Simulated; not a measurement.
**Run report: Fe₂O₃, band-structure calculation**

Fe₂O₃ (R-3c, 10 atoms in the cell), computed with DFT PBE, scalar-relativistic, plane waves, PAW, spin-polarised.

The structure derives from an entry of the Crystallography Open Database. Figures and captions count atoms from 1; the log counts them from 0 in places.

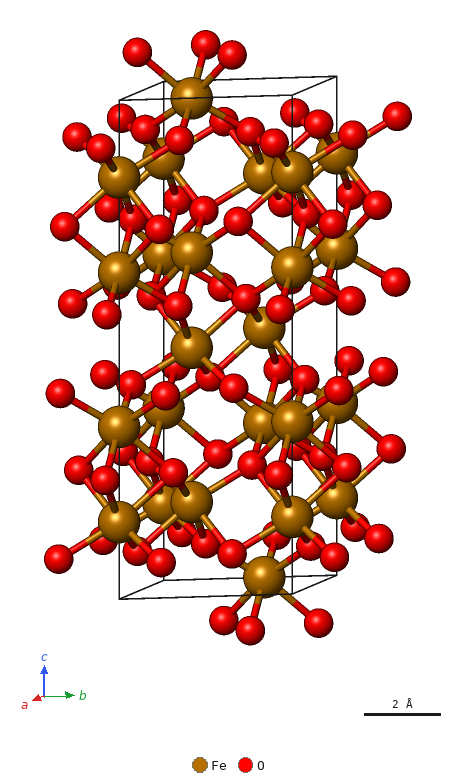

**Figure 1.** The structure (ball-and-stick view of the cell 3 times as large as that of the calculation, set on its symmetry axes, seen slightly off an axis; bonded neighbours outside the cell are drawn too). Near neighbours in the crystal (not all of them lie inside the picture): Fe has 6 O at 1.89 to 1.96 Å; O has 4 Fe at 1.89 to 1.96 Å.

### Input
```yaml
crystal:
  lattice:
    - [2.3865028664, 1.3778480723, 4.4345385194]
    - [-2.3865028664, 1.3778480723, 4.4345385194]
    - [0.0, -2.7556961446, 4.4345385194]
  atoms:
    - { symbol: Fe, position: [0.3454541922, 0.3454541922, 0.3454541922], spin: 0.95 }
    - { symbol: Fe, position: [0.1545458078, 0.1545458078, 0.1545458078], spin: 0.95 }
    - { symbol: Fe, position: [0.6545458078, 0.6545458078, 0.6545458078], spin: 0.95 }
    - { symbol: Fe, position: [0.8454541922, 0.8454541922, 0.8454541922], spin: 0.95 }
    - { symbol: O, position: [0.563218098, 0.936781902, 0.25] }
    - { symbol: O, position: [0.25, 0.563218098, 0.936781902] }
    - { symbol: O, position: [0.936781902, 0.25, 0.563218098] }
    - { symbol: O, position: [0.436781902, 0.063218098, 0.75] }
    - { symbol: O, position: [0.75, 0.436781902, 0.063218098] }
    - { symbol: O, position: [0.063218098, 0.75, 0.436781902] }
basis:
  ecutwfc: 420
  ecutrho_ratio: 4
kpoints:
  mp_grid: { grid: [6, 6, 6] }
  band_path:
    path:
      - [[0.0, 0.0, 0.0], [0.5, 0.5, 0.5], [0.76897355, 0.23102645, 0.5]]
      - [[0.5, -0.23102645, 0.23102645], [0.5, 0.0, 0.0], [0.0, 0.0, 0.0], [0.36551322, -0.36551322, 0.0]]
      - [[0.63448678, 0.0, 0.36551322], [0.5, 0.0, 0.5], [0.0, 0.0, 0.0]]
    npoints: 10
hamiltonian:
  xc: pbe
scf:
  occupations: { method: gaussian, width: 0.05 }
  lower_state_search: "off"
  n_extra_bands: 34
output:
  forces: true
  stress: true
  eigenvalues: true
  populations: true
  dos: { projected: true, de: 0.02, nscf_kmesh: { grid: [9, 9, 9] } }
  bader: false
magnetization:
  spin_polarized: true
checkpoint:
  read: start.run
  write: ck
  compress: false
  write_wavefunctions: false
  write_every: 100000
```

Launch command:
```bash
dft run input.yaml --threads 4 --pin off --max-ram 10240MiB --backend cpu --events-out ev --progress --plain --runs-dir out
```

### Output
```
scf.n_extra_bands = 34 over 50 filled bands (N_el = 100.0): the run solves 84 bands
Engine: dft, x86_64-unknown-linux-gnu
Pseudopotentials: kind: paw
Pseudopotential: Fe, paw, valence charge 16, recommended cutoff 420 eV (normal), Fe.paw
Pseudopotential: O, paw, valence charge 6, recommended cutoff 420 eV (normal), O.paw
Functional definition: PBE
  parameter kappa = 0.804
  parameter beta = 0.06672455060314922
  exchange = pbe_x(kappa = kappa, mu = beta*pi^2/3)
  correlation = pbe_c(beta = beta)
Crystal: 10 atoms, lattice volume = 87.491 Å³
Basis set: ecut = 420 eV, 1689 PW (Γ), exchange–correlation on 72×72×72 points (8 copies of the dense FFT grid, shifted against one another)
Bands: 84, of which v1, the nominal top of the filled ones, is band 50 counted from 1 (49 counted from 0)
Symmetry: 12 space group operations
Space group: R-3c (ITA 167), of the structure as read, at distance tolerance 4.4e-5 Å
Magnetic group: BNS 167.103 (UNI 1333), of the structure as read, at distance tolerance 4.4e-5 Å
k-points: 32 of 216
Non-local potential: Fe, projectors of the file, l = 0: 3, l = 1: 2, l = 2: 3, l = 3: 1
Non-local potential: O, projectors of the file, l = 0: 2, l = 1: 2, l = 2: 1
PAW form: soft (Blöchl's): semilocal exchange-correlation on the pseudo side does not see the compensation charge
PAW one-centre angular grid: Fe, 590 points (default); XC on 64 Gauss nodes
PAW one-centre angular grid: O, 110 points (default); XC on 64 Gauss nodes
Initial density: read from a saved state, or passed on in memory by an earlier SCF of this step, an earlier step, the calling program or the single point that the run made first
Starting moments: Σ|m| = 3.8 μB on 4 of 10 sites; this step starts from the density that it was given
Initial wavefunctions: pseudopotential atomic-orbital guess
Functional: x = pbe(κ = 0.804, μ = 0.2195149727645171), c = pbe(β = 0.06672455060314922)
iter 1 solved again at ethr=2.54e-8 eV; its pass at ethr=3.10e-3 eV (dr2=2.54e-5 eV) is discarded
SCF iter   1: F=—  HF=-21323.645775 eV  |F-HF|=—  |Δ(HF+E_count)|=         —  Δρ=7.69e-7 (↑2.72e-7 ↓7.69e-7)  dr2=6.70e-10  dr2_m=6.15e-11  M=4.000 μB ∫|m|=4.083 μB  β_m=0.30  ethr=2.54e-8  ⟨swp⟩=4.9  Hψ=39531  notcnv=0  defer=4
eigensolver tolerance schedule: the retry pair's looser diagonalisation over-reported the residual by 37988.36 of it (diagonalisation noise at 0.45 of the residual, at the tolerance the schedule requests for it); recorded, not acted on — ethr = c·dr2/N_el stays at c = 1.0e-1
preconditioner: auto → Kerker (q_TF=auto, 2.790 Å⁻¹)  [metal: Δε(μ)=0.009 eV  Ē_g=18.199 eV  σ=0.050 eV  W_gap=0.10  n_scr=26 (ndim 8)  ℏωp=32.7 eV  f_vac=0.030  D(μ)=11.51/eV (n_scr^D=174)]
spin=Collinear: Kerker preconditioning applied to the charge; magnetization (m = ρ↑ − ρ↓) channel mixes plain (no charge-response kernel on spin).
SCF iter   2: F=-21323.645774 eV  HF=-21323.645774 eV  |F-HF|=6.44e-10  |Δ(HF+E_count)|=   3.32e-7  Δρ=5.45e-7 (↑4.31e-7 ↓5.45e-7)  dr2=6.27e-10  dr2_m=4.03e-12  M=4.000 μB ∫|m|=4.083 μB  ethr=1.00e-12  ⟨swp⟩=7.5  Hψ=18442  notcnv=0
SCF 1 converged in 2 iterations: F = -21323.645774 eV  dr2 = 6.27e-10
  greatest PAW one-centre occupation: 1.000 electrons in one spin orbital (limit 2), on the Fe atom at site 3 (counted from 0), in its partial waves of l = 1
NSCF: frozen V_eff on 73 k-points
NSCF: frozen V_eff on 85 k-points
SCF converged after 2 iterations
Magnetization: 4.0000 μB (52.0000 up, 48.0000 down)
Absolute magnetization: 4.0863 μB (∫|ρ↑−ρ↓|, with the PAW one-centre terms)
Spin contamination: 0.0483 ħ² per cell (⟨S²⟩ above its minimum at these occupations)
Per-site moments (μB) at R_I (Å): [(0.8631542570018231, 0.7816622061679083), (0.8631542570018238, 0.7816622061679082), (0.8631542570018234, 0.7816622061679085), (0.8631542570018241, 0.7816622061679085), (0.029208015926881374, 0.7816622061679086), (0.029208015926881343, 0.7816622061679085), (0.029208015926881447, 0.7816622061679085), (0.02920801592688154, 0.7816622061679082), (0.029208015926881253, 0.7816622061679083), (0.02920801592688127, 0.7816622061679082)]
Free energy (F): -21323.645774 eV
Harris-Foulkes:  -21323.645774 eV  (|F-HF|=6.44e-10)
Internal energy: -21323.631388 eV  (E = F + TS)
E sigma→0 (E₀):  -21323.638581 eV
Entropy (-TS):   -0.014386 eV (-1.439 meV/atom)
Fermi energy:    13.866284 eV
--- Per-component energies (eV) ---
  E_band       = -1068.217252
  E_kinetic    = 2443.466122
  E_local      = -11579.129488  (includes V_loc(G=0)·N_el)
  E_nonlocal   = 1161.505405
  E_hartree    = 4730.486304
  E_xc         = -910.313583
  E_vxc        = -1167.510778  (∫ρ·V_xc dr)
  E_paw        = -6402.059017  (= ΣΔE_a)
  E_vpaw       = -1387.541639  (= ΣTr[D̂ρ^β])
  E_aug_tail   = 0.018250  (compensation charges beyond the density's cutoff)
  E_ewald      = -10767.605380
  E_smearing   = -0.014386  (= −TS)
  E_closure    = 0.000000  (closes the sum)
  Σ components = -21323.645774   (vs F -21323.645774, Δ=0.00e0)
--- Forces (eV/Å), atoms counted from 1 ---
  atom   1  Fe    -0.00000000    -0.00000000    -0.00059811
  atom   2  Fe    -0.00000000     0.00000000     0.00059811
  atom   3  Fe     0.00000000     0.00000000     0.00059811
  atom   4  Fe     0.00000000    -0.00000000    -0.00059811
  atom   5  O     -0.00016398    -0.00000000    -0.00000000
  atom   6  O      0.00008199    -0.00014201    -0.00000000
  atom   7  O      0.00008199     0.00014201     0.00000000
  atom   8  O      0.00016398     0.00000000     0.00000000
  atom   9  O     -0.00008199     0.00014201     0.00000000
  atom  10  O     -0.00008199    -0.00014201    -0.00000000
  max |Σ_I F_I| component: 1.15e-17 eV/Å
--- Stress (GPa, compression-positive) ---
       -0.008465       0.000000       0.000000
        0.000000      -0.008465       0.000000
       -0.000000       0.000000      -0.001366
  P = ⅓ Tr σ = -0.0061 GPa (-0.061 kbar)
--- Band table (eV; the first three rows and the last of 64) ---
  k-point 0 ↑: bands = ["-74.3422", "-74.3298", "-74.3283", "-74.3174", "-40.6987", "-40.6750", "-40.5713", "-40.5638", "-40.3257", "-40.3257", "-40.3109", "-40.3109", "-40.2561", "-40.2561", "-40.2543", "-40.2543", "-7.3844", "-5.4705", "-5.4465", "-5.4465", "-5.2960", "-5.2960", "5.2588", "6.4106", "6.4458", "6.4458", "6.5822", "6.5822", "7.5307", "7.5307", "7.5802", "7.8034", "7.8034", "8.4018", "9.1898", "9.6970", "9.6970", "10.6451", "10.8043", "10.8043", "11.1883", "11.9782", "11.9782", "12.0416", "12.3429", "12.3429", "12.3972", "12.3972", "12.8216", "13.2548", "13.3177", "13.3177", "14.3223", "14.3223", "14.4841", "14.4841", "16.1316", "16.1316", "16.3037", "16.3037", "19.3328", "22.7726", "25.5348", "26.1282", "26.1282", "26.4557", "27.0479", "27.1555", "27.1555", "27.5153", "27.5153", "28.0308", "28.1625", "28.8128", "28.8128", "32.1805", "32.7777", "32.8787", "32.8787", "35.8273", "36.3870", "37.3470", "37.3470", "37.4390"]
  k-point 1 ↑: bands = ["-74.3413", "-74.3308", "-74.3274", "-74.3181", "-40.6968", "-40.6761", "-40.5713", "-40.5648", "-40.3258", "-40.3236", "-40.3133", "-40.3068", "-40.2612", "-40.2556", "-40.2545", "-40.2532", "-7.2519", "-5.5296", "-5.4628", "-5.4527", "-5.3749", "-5.3229", "5.4090", "6.1510", "6.4488", "6.4711", "6.5101", "6.8407", "7.4472", "7.5944", "7.6065", "7.7937", "7.9495", "8.8295", "9.0363", "9.6769", "9.6836", "10.1811", "10.4794", "10.5578", "11.3417", "11.7599", "12.1593", "12.2586", "12.3560", "12.3699", "12.4885", "12.4896", "12.9151", "13.1483", "13.2862", "13.3641", "14.3385", "14.3532", "14.5620", "14.6680", "15.9476", "15.9770", "16.1710", "16.2113", "19.8563", "23.3063", "25.0097", "25.2280", "25.5789", "26.1798", "26.8639", "27.1749", "27.7030", "27.9518", "28.0471", "28.3332", "28.4721", "29.1363", "29.3542", "31.3955", "31.9461", "33.1083", "33.3510", "34.8782", "35.6501", "35.8226", "36.9760", "37.4638"]
  k-point 2 ↑: bands = ["-74.3390", "-74.3330", "-74.3254", "-74.3201", "-40.6916", "-40.6796", "-40.5709", "-40.5672", "-40.3255", "-40.3191", "-40.3157", "-40.2992", "-40.2712", "-40.2604", "-40.2516", "-40.2511", "-6.8843", "-5.8605", "-5.4784", "-5.4688", "-5.4343", "-5.3810", "5.6528", "6.1164", "6.2450", "6.5836", "6.6620", "6.9930", "7.4703", "7.6600", "7.7043", "8.0033", "8.1887", "8.6579", "9.0775", "9.2308", "9.4914", "9.7348", "10.1572", "10.3419", "11.4392", "11.5705", "12.3856", "12.4224", "12.5334", "12.5659", "12.7246", "12.7319", "12.9382", "12.9639", "13.1465", "13.2437", "14.5752", "14.6265", "14.7332", "15.0504", "15.5052", "15.5402", "15.8718", "15.9344", "21.1240", "23.8786", "24.2473", "24.5821", "24.6210", "26.1408", "26.9508", "27.4037", "27.6407", "27.6883", "28.3830", "29.3712", "29.4214", "29.7279", "30.1506", "30.3613", "31.5507", "32.3606", "33.6052", "34.1101", "34.2207", "34.8762", "35.7872", "36.6432"]
  k-point 31 ↓: bands = ["-73.2661", "-73.2661", "-73.2492", "-73.2492", "-39.5239", "-39.5239", "-39.4106", "-39.4106", "-39.3357", "-39.3357", "-39.3357", "-39.3357", "-39.2661", "-39.2661", "-39.2661", "-39.2661", "-6.4639", "-6.4639", "-5.3106", "-5.3106", "-5.3106", "-5.3106", "6.7498", "6.7498", "6.8000", "6.8000", "6.8000", "6.8000", "7.7536", "7.7536", "7.8661", "7.8661", "7.8661", "7.8661", "9.5138", "9.5138", "10.0187", "10.0187", "10.0187", "10.0187", "13.0636", "13.0636", "13.0636", "13.0636", "13.7916", "13.7916", "13.8188", "13.8188", "13.8188", "13.8188", "13.9326", "13.9326", "15.4411", "15.4411", "15.4411", "15.4411", "16.0868", "16.0868", "16.0868", "16.0868", "21.9230", "21.9230", "26.5263", "26.5263", "26.6045", "26.6045", "26.6045", "26.6045", "27.7877", "27.7877", "29.1473", "29.1473", "29.1473", "29.1473", "29.6486", "29.6486", "31.2400", "31.2400", "34.4921", "34.4921", "34.4921", "34.4921", "38.0555", "38.0555"]
--- Löwdin populations: 10 sites ---
  site symbol       q [e]    m [muB]
     0     Fe     15.0051     0.9354
     1     Fe     15.0051     0.9354
     2     Fe     15.0051     0.9354
     3     Fe     15.0051     0.9354
     4      O      6.6063     0.0429
     5      O      6.6063     0.0429
     6      O      6.6063     0.0429
     7      O      6.6063     0.0429
     8      O      6.6063     0.0429
     9      O      6.6063     0.0429
  spilling = 0.003417 (of n_electrons = 100.000000)
```

### File populations.tsv
```
# site	symbol	l	j	q_up	q_dn
# orbitals = lowdin
# n_electrons = 100.000000
# spilling = 0.003417
0	Fe	0_3S	-	0.993114	0.993252
0	Fe	0_4S	-	0.219117	0.211338
0	Fe	1_3P	-	2.997903	2.997758
0	Fe	2_3D	-	3.760101	2.832535
1	Fe	0_3S	-	0.993114	0.993252
1	Fe	0_4S	-	0.219117	0.211338
1	Fe	1_3P	-	2.997903	2.997758
1	Fe	2_3D	-	3.760101	2.832535
2	Fe	0_3S	-	0.993114	0.993252
2	Fe	0_4S	-	0.219117	0.211338
2	Fe	1_3P	-	2.997903	2.997758
2	Fe	2_3D	-	3.760101	2.832535
3	Fe	0_3S	-	0.993114	0.993252
3	Fe	0_4S	-	0.219117	0.211338
3	Fe	1_3P	-	2.997903	2.997758
3	Fe	2_3D	-	3.760101	2.832535
4	O	0_2S	-	0.889071	0.887724
4	O	1_2P	-	2.435527	2.393982
5	O	0_2S	-	0.889071	0.887724
5	O	1_2P	-	2.435527	2.393982
6	O	0_2S	-	0.889071	0.887724
6	O	1_2P	-	2.435527	2.393982
7	O	0_2S	-	0.889071	0.887724
7	O	1_2P	-	2.435527	2.393982
8	O	0_2S	-	0.889071	0.887724
8	O	1_2P	-	2.435527	2.393982
9	O	0_2S	-	0.889071	0.887724
9	O	1_2P	-	2.435527	2.393982
```

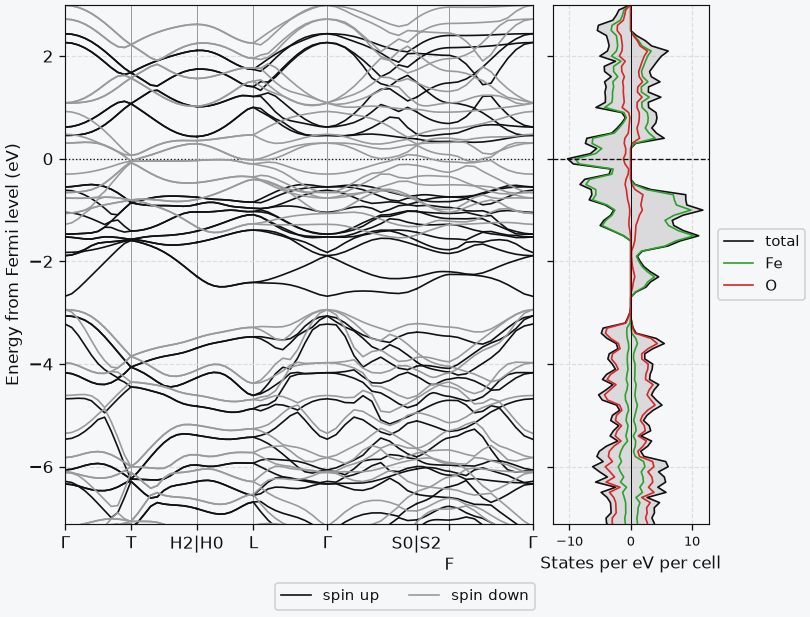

**Figure 2.** Band structure along Γ–T–H2|H0–L–Γ–S0|S2–F–Γ and density of states (projected on Löwdin-orthogonalised atomic shells), with energies from the Fermi level. One spin channel is metallic and the other has a gap: a half-metal.

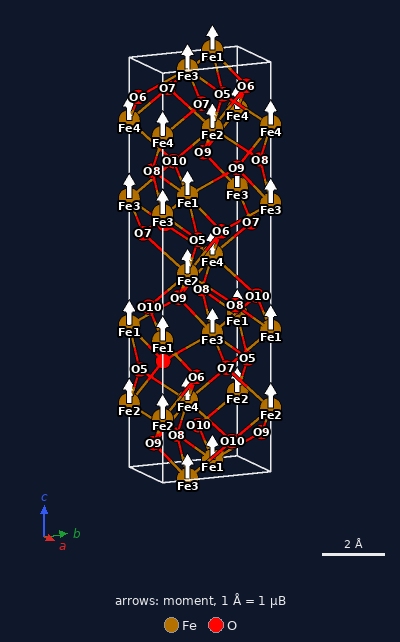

**Figure 3.** Magnetic moments of the sites as white arrows (ball-and-stick view of the cell 3 times as large as that of the calculation, set on its symmetry axes, seen slightly off an axis; atoms are numbered from 1 in the order of the input); small moments hardly show. The run is collinear, so the axis drawn is arbitrary. Site moments: all 4 Fe atoms (0.86 μB). They are counted near the atoms and needn't add up to the moment of the cell.

### Results in brief

| quantity | value |
| --- | --- |
| outcome | converged |
| space group (tolerance 0.01 Å) | R-3c (167) |
| electrons treated | 100 |
| free energy | −21323.6458 eV |
| Fermi energy | 13.866 eV |
| gap on the k-point mesh | none (metallic) |
| net moment of the cell | 4.00 μB |
| integrated absolute moment | 4.09 μB |
| pressure | −0.01 GPa |
| largest force (length of the vector) | 0.001 eV/Å |
| hardware | 4 threads of AMD EPYC (Zen 3), 189 GiB of memory available, shared host |
| wall time | 42 s (CPU time 2.7 min) |
| peak memory | 0.99 GiB |

### Remarks

The program warns: no lower state was ruled out.
